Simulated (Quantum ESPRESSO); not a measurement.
**Geometry relaxation of AgRh (part 1 of 2)**

System: AgRh (P-6m2, 2 atoms in the cell).
Method: Kohn-Sham DFT of a periodic cell, PBEsol, GBRV 1.5 PBEsol, no spin polarisation (Quantum ESPRESSO 7.5).

The structure derives from a Materials Project entry.

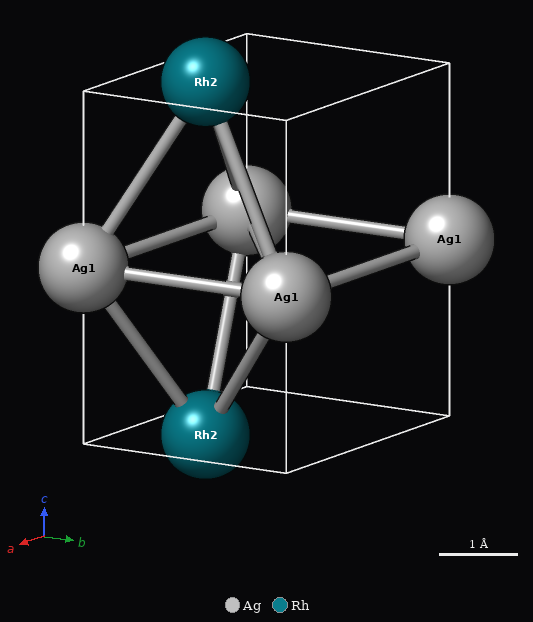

The input geometry (ball-and-stick view of the cell of the calculation, seen at an oblique angle; atoms are numbered from 1 in the order of the input). An atom can appear more than once, as a periodic image.

Input
```
&CONTROL
  calculation = 'relax'
  prefix = 'pwscf'
  outdir = './tmp'
  pseudo_dir = './pseudo'
  tprnfor = .true.
  tstress = .true.
  disk_io = 'low'
  nstep = 40
  forc_conv_thr = 0.0004
  etot_conv_thr = 1d-05
/
&SYSTEM
  ibrav = 0
  nat = 2
  ntyp = 2
  ecutwfc = 56
  ecutrho = 448
  nbnd = 25
  occupations = 'smearing'
  smearing = 'fd'
  degauss = 0.00367493
/
&ELECTRONS
  conv_thr = 4d-10
  electron_maxstep = 120
  mixing_beta = 0.5
/
&IONS
  ion_dynamics = 'bfgs'
/
ATOMIC_SPECIES
Ag   107.8682 ag_pbesol_v1.4.uspp.F.UPF
Rh   102.9055 rh_pbesol_v1.4.uspp.F.UPF
CELL_PARAMETERS angstrom
   2.7775881998    0.0000000000    0.0000000000
  -1.3887940999    2.4054619423    0.0000000000
   0.0000000000    0.0000000000    5.0009460800
ATOMIC_POSITIONS crystal
Ag     0.0000000000    0.0000000000    0.5000000000
Rh     0.6666666667    0.3333333333    0.0000000000
K_POINTS automatic
9 9 5 0 0 0
```

Launch command:
```bash
OMP_NUM_THREADS=1 mpirun -n 2 pw.x -nk 2 -in pw.in > pw.out
```

What the program printed
```
This program is part of the open-source Quantum ESPRESSO suite
     for quantum simulation of materials; please cite
         "P. Giannozzi et al., J. Phys.:Condens. Matter 21 395502 (2009);
         "P. Giannozzi et al., J. Phys.:Condens. Matter 29 465901 (2017);
         "P. Giannozzi et al., J. Chem. Phys. 152 154105 (2020);
          URL
     in publications or presentations arising from this work. More details at

     Message from routine setup:
     using ibrav=0 with symmetry is DISCOURAGED, use correct ibrav instead

     K-points division:     npool     =       2
     Subspace diagonalization in iterative solution of the eigenvalue problem:
     a serial algorithm will be used

     G-vector sticks info
     --------------------
     sticks:   dense  smooth     PW     G-vecs:    dense   smooth      PW
     Sum         847     433    127                36153    12765    2167

     Using Slab Decomposition

     bravais-lattice index     =            0
     lattice parameter (alat)  =       5.2489  a.u.
     unit-cell volume          =     225.4837 (a.u.)^3
     number of atoms/cell      =            2
     number of atomic types    =            2
     number of electrons       =        34.00
     number of Kohn-Sham states=           25
     kinetic-energy cutoff     =      56.0000  Ry
     charge density cutoff     =     448.0000  Ry
     scf convergence threshold =      4.0E-10
     mixing beta               =       0.5000
     number of iterations used =            8  plain     mixing
     energy convergence thresh.=      1.0E-05
     force convergence thresh. =      4.0E-04
     Exchange-correlation= SLA  PW   PSX  PSC
                           (   1   4  10   8   0   0   0)
     nstep                     =           40

     celldm(1)=   5.248881  celldm(2)=   0.000000  celldm(3)=   0.000000
     celldm(4)=   0.000000  celldm(5)=   0.000000  celldm(6)=   0.000000

     crystal axes: (cart. coord. in units of alat)
               a(1) = (   1.000000   0.000000   0.000000 )
               a(2) = (  -0.500000   0.866025   0.000000 )
               a(3) = (   0.000000   0.000000   1.800463 )

     reciprocal axes: (cart. coord. in units 2 pi/alat)
               b(1) = (  1.000000  0.577350 -0.000000 )
               b(2) = (  0.000000  1.154701  0.000000 )
               b(3) = (  0.000000 -0.000000  0.555413 )

     PseudoPot. # 1 for Ag read from file:
     ag_pbesol_v1.4.uspp.F.UPF
     Pseudo is Ultrasoft + core correction, Zval = 19.0
     Generated by new atomic code, or converted to UPF format
     Using radial grid of  887 points,  6 beta functions with:
                l(1) =   0
                l(2) =   0
                l(3) =   1
                l(4) =   1
                l(5) =   2
                l(6) =   2
     Q(r) pseudized with  6 coefficients,  rinner =    1.300   1.300   1.300
                                                       1.300   1.300

     PseudoPot. # 2 for Rh read from file:
     rh_pbesol_v1.4.uspp.F.UPF
     Pseudo is Ultrasoft + core correction, Zval = 15.0
     Generated by new atomic code, or converted to UPF format
     Using radial grid of  969 points,  7 beta functions with:
                l(1) =   0
                l(2) =   0
                l(3) =   1
                l(4) =   1
                l(5) =   2
                l(6) =   2
                l(7) =   2
     Q(r) pseudized with  8 coefficients,  rinner =    1.200   1.200   1.200
                                                       1.200   1.200

     atomic species   valence    mass     pseudopotential
     Ag               19.00   107.86820     Ag( 1.00)
     Rh               15.00   102.90550     Rh( 1.00)

     12 Sym. Ops. (no inversion) found

   Cartesian axes

     site n.     atom                  positions (alat units)
         1        Ag     tau(   1) = (   0.0000000   0.0000000   0.9002317  )
         2        Rh     tau(   2) = (   0.5000000   0.2886751   0.0000000  )

     number of k points=    36  Fermi-Dirac smearing, width (Ry)=  0.0037
                       cart. coord. in units 2pi/alat
        k(    1) = (   0.0000000   0.0000000   0.0000000), wk =   0.0049383
        k(    2) = (   0.0000000   0.0000000   0.1110825), wk =   0.0098765
        k(    3) = (   0.0000000   0.0000000   0.2221650), wk =   0.0098765
        k(    4) = (   0.0000000   0.1283001   0.0000000), wk =   0.0296296
        k(    5) = (   0.0000000   0.1283001   0.1110825), wk =   0.0592593
        k(    6) = (   0.0000000   0.1283001   0.2221650), wk =   0.0592593
        k(    7) = (   0.0000000   0.2566001   0.0000000), wk =   0.0296296
        k(    8) = (   0.0000000   0.2566001   0.1110825), wk =   0.0592593
        k(    9) = (   0.0000000   0.2566001   0.2221650), wk =   0.0592593
        k(   10) = (   0.0000000   0.3849002   0.0000000), wk =   0.0296296
        k(   11) = (   0.0000000   0.3849002   0.1110825), wk =   0.0592593
        k(   12) = (   0.0000000   0.3849002   0.2221650), wk =   0.0592593
        k(   13) = (   0.0000000   0.5132002   0.0000000), wk =   0.0296296
        k(   14) = (   0.0000000   0.5132002   0.1110825), wk =   0.0592593
        k(   15) = (   0.0000000   0.5132002   0.2221650), wk =   0.0592593
        k(   16) = (   0.1111111   0.1924501   0.0000000), wk =   0.0296296
        k(   17) = (   0.1111111   0.1924501   0.1110825), wk =   0.0592593
        k(   18) = (   0.1111111   0.1924501   0.2221650), wk =   0.0592593
        k(   19) = (   0.1111111   0.3207501   0.0000000), wk =   0.0592593
        k(   20) = (   0.1111111   0.3207501   0.1110825), wk =   0.1185185
        k(   21) = (   0.1111111   0.3207501   0.2221650), wk =   0.1185185
        k(   22) = (   0.1111111   0.4490502   0.0000000), wk =   0.0592593
        k(   23) = (   0.1111111   0.4490502   0.1110825), wk =   0.1185185
        k(   24) = (   0.1111111   0.4490502   0.2221650), wk =   0.1185185
        k(   25) = (   0.1111111   0.5773503   0.0000000), wk =   0.0296296
        k(   26) = (   0.1111111   0.5773503   0.1110825), wk =   0.0592593
        k(   27) = (   0.1111111   0.5773503   0.2221650), wk =   0.0592593
        k(   28) = (   0.2222222   0.3849002   0.0000000), wk =   0.0296296
        k(   29) = (   0.2222222   0.3849002   0.1110825), wk =   0.0592593
        k(   30) = (   0.2222222   0.3849002   0.2221650), wk =   0.0592593
        k(   31) = (   0.2222222   0.5132002   0.0000000), wk =   0.0592593
        k(   32) = (   0.2222222   0.5132002   0.1110825), wk =   0.1185185
        k(   33) = (   0.2222222   0.5132002   0.2221650), wk =   0.1185185
        k(   34) = (   0.3333333   0.5773503   0.0000000), wk =   0.0098765
        k(   35) = (   0.3333333   0.5773503   0.1110825), wk =   0.0197531
        k(   36) = (   0.3333333   0.5773503   0.2221650), wk =   0.0197531

     Dense  grid:    36153 G-vectors     FFT dimensions: (  36,  36,  64)

     Smooth grid:    12765 G-vectors     FFT dimensions: (  25,  25,  45)

     Initial potential from superposition of free atoms

     starting charge      32.9999, renormalised to      34.0000

     negative rho (up, down):  5.357E-02 0.000E+00
     Starting wfcs are   25 randomized atomic wfcs

     Self-consistent Calculation

     iteration #  1     ecut=    56.00 Ry     beta= 0.50
     Davidson diagonalization with overlap
     ethr =  1.00E-02,  avg # of iterations =  4.9

     negative rho (up, down):  5.180E-02 0.000E+00

     total energy              =    -462.63089933 Ry
     estimated scf accuracy    <       6.98649133 Ry

     iteration #  2     ecut=    56.00 Ry     beta= 0.50
     Davidson diagonalization with overlap
     ethr =  1.00E-02,  avg # of iterations =  2.7

     negative rho (up, down):  5.513E-02 0.000E+00

     total energy              =    -463.20835211 Ry
     estimated scf accuracy    <      30.57185466 Ry

     iteration #  3     ecut=    56.00 Ry     beta= 0.50
     Davidson diagonalization with overlap
     ethr =  1.00E-02,  avg # of iterations =  2.1

     negative rho (up, down):  5.419E-02 0.000E+00

     total energy              =    -466.62035903 Ry
     estimated scf accuracy    <       0.74090982 Ry

     iteration #  4     ecut=    56.00 Ry     beta= 0.50
     Davidson diagonalization with overlap
     ethr =  2.18E-03,  avg # of iterations =  2.2

     negative rho (up, down):  5.419E-02 0.000E+00

     total energy              =    -466.65349703 Ry
     estimated scf accuracy    <       0.23442199 Ry

     iteration #  5     ecut=    56.00 Ry     beta= 0.50
     Davidson diagonalization with overlap
     ethr =  6.89E-04,  avg # of iterations =  1.2

     negative rho (up, down):  5.414E-02 0.000E+00

     total energy              =    -466.66116528 Ry
     estimated scf accuracy    <       0.03746163 Ry

     iteration #  6     ecut=    56.00 Ry     beta= 0.50
     Davidson diagonalization with overlap
     ethr =  1.10E-04,  avg # of iterations =  2.4

     negative rho (up, down):  5.407E-02 0.000E+00

     total energy              =    -466.65818774 Ry
     estimated scf accuracy    <       0.01263752 Ry

     iteration #  7     ecut=    56.00 Ry     beta= 0.50
     Davidson diagonalization with overlap
     ethr =  3.72E-05,  avg # of iterations =  2.8

     negative rho (up, down):  5.405E-02 0.000E+00

     total energy              =    -466.65991473 Ry
     estimated scf accuracy    <       0.00004376 Ry

     iteration #  8     ecut=    56.00 Ry     beta= 0.50
     Davidson diagonalization with overlap
     ethr =  1.29E-07,  avg # of iterations =  4.1

     negative rho (up, down):  5.401E-02 0.000E+00

     total energy              =    -466.65984171 Ry
     estimated scf accuracy    <       0.00034962 Ry

     iteration #  9     ecut=    56.00 Ry     beta= 0.50
     Davidson diagonalization with overlap
     ethr =  1.29E-07,  avg # of iterations =  2.0

     negative rho (up, down):  5.400E-02 0.000E+00

     total energy              =    -466.65990922 Ry
     estimated scf accuracy    <       0.00001681 Ry

     iteration # 10     ecut=    56.00 Ry     beta= 0.50
     Davidson diagonalization with overlap
     ethr =  4.94E-08,  avg # of iterations =  1.0

     negative rho (up, down):  5.400E-02 0.000E+00

     total energy              =    -466.65990835 Ry
     estimated scf accuracy    <       0.00000427 Ry

     iteration # 11     ecut=    56.00 Ry     beta= 0.50
     Davidson diagonalization with overlap
     ethr =  1.25E-08,  avg # of iterations =  1.6

     negative rho (up, down):  5.400E-02 0.000E+00

     total energy              =    -466.65990909 Ry
     estimated scf accuracy    <       0.00000008 Ry

     iteration # 12     ecut=    56.00 Ry     beta= 0.50
     Davidson diagonalization with overlap
     ethr =  2.34E-10,  avg # of iterations =  1.2

     negative rho (up, down):  5.400E-02 0.000E+00

     total energy              =    -466.65990910 Ry
     estimated scf accuracy    <          1.5E-09 Ry

     iteration # 13     ecut=    56.00 Ry     beta= 0.50
     Davidson diagonalization with overlap
     ethr =  4.41E-12,  avg # of iterations =  2.1

     negative rho (up, down):  5.400E-02 0.000E+00

     End of self-consistent calculation

          k = 0.0000 0.0000 0.0000 (  1595 PWs)   bands (ev):

   -74.7503 -38.2151 -38.1593 -38.1593 -29.0903 -29.0903 -28.9160   9.5836
    11.0098  12.4837  12.4837  13.2859  13.7244  13.7244  14.7312  14.7312
    16.5157  16.7571  16.7571  21.1107  33.0622  33.6633  35.6280  38.0729
    38.0729

          k = 0.0000 0.0000 0.1111 (  1607 PWs)   bands (ev):

   -74.7503 -38.2149 -38.1593 -38.1593 -29.0903 -29.0903 -28.9166   9.8245
    11.0631  12.4760  12.4760  13.1762  13.6980  13.6980  14.7814  14.7814
    15.4485  16.7487  16.7487  22.7222  31.7760  33.9220  35.2091  37.8769
    37.8769

          k = 0.0000 0.0000 0.2222 (  1594 PWs)   bands (ev):

   -74.7503 -38.2146 -38.1593 -38.1593 -29.0903 -29.0903 -28.9176  10.3117
    11.2669  12.4643  12.4643  12.7387  13.6571  13.6571  14.2768  14.8628
    14.8628  16.7326  16.7326  25.7461  29.1373  33.8402  34.5054  37.8319
    37.8319

          k = 0.0000 0.1283 0.0000 (  1597 PWs)   bands (ev):

   -74.7479 -38.2122 -38.1825 -38.1651 -29.1380 -29.1018 -28.9098   9.9700
    11.2435  12.3489  12.6934  13.3427  13.5023  13.6609  14.5675  15.0077
    15.5561  16.7200  18.2327  21.1497  33.1666  33.6420  34.9064  35.9644
    37.1823

          k = 0.0000 0.1283 0.1111 (  1597 PWs)   bands (ev):

   -74.7479 -38.2121 -38.1826 -38.1651 -29.1380 -29.1018 -28.9103  10.2015
    11.3034  12.3488  12.6851  13.2662  13.3582  13.6539  14.5990  15.0445
    15.3086  16.7001  17.3121  22.9473  32.2132  33.4857  34.8071  36.0947
    36.1715

          k = 0.0000 0.1283 0.2222 (  1600 PWs)   bands (ev):
```

Time and hardware: the PBEsol relaxation behind this (2 atoms in its input) needed 20 s of wall time on 2 MPI ranks of AMD EPYC 7R43 (Zen 3). The host was shared with other jobs.
